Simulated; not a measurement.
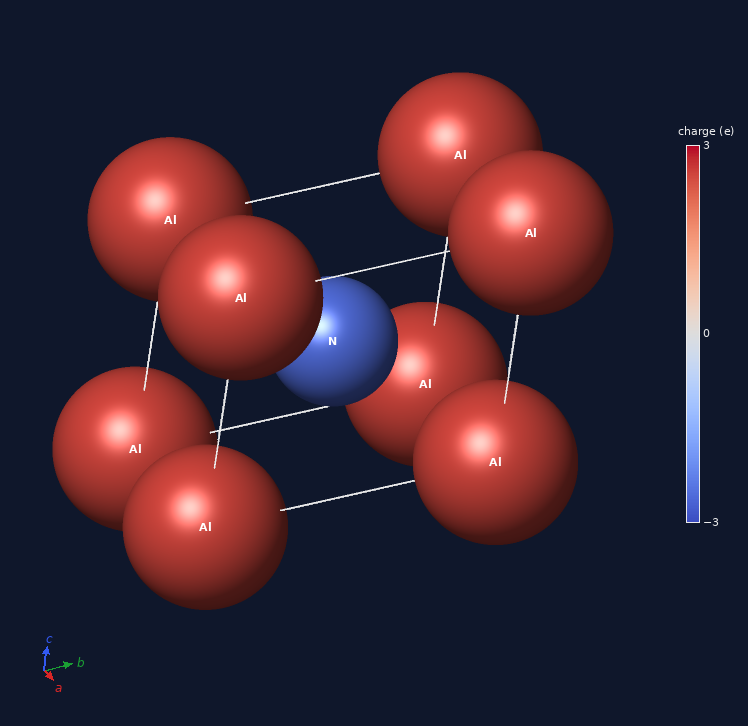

Structure drawing (spheres-only), viewed slightly off an axis. Lines trace the edges of the simulation cell. The atoms of this AlN cell are coloured by their Bader charge.

Electronic-structure method: DFT, PAW plane waves, r2SCAN. Parameters: plane waves to 500 eV, an 11×11×11 grid in reciprocal space, Fermi-Dirac smearing of 0.1 eV, no spin polarisation. The pressure of the cell is 35 GPa.

> Which atoms are positive and which negative?

Most positive: Al; most negative: N. Charges: about Al +2.6 e; N -2.6 e.

The picture shows a structure as deposited in the Crystallography Open Database, scaled to 95.9 % of the listed volume; the geometry isn't optimised. A calculation with the program used it as input.

At this level of theory the cell isn't at rest (compressed, at 35 GPa), so its distances can differ from those at equilibrium, the more so the softer the solid.

Timing: the run behind this (2 atoms in its input) took 13 s on one thread (processor not recorded). The program was a development build.
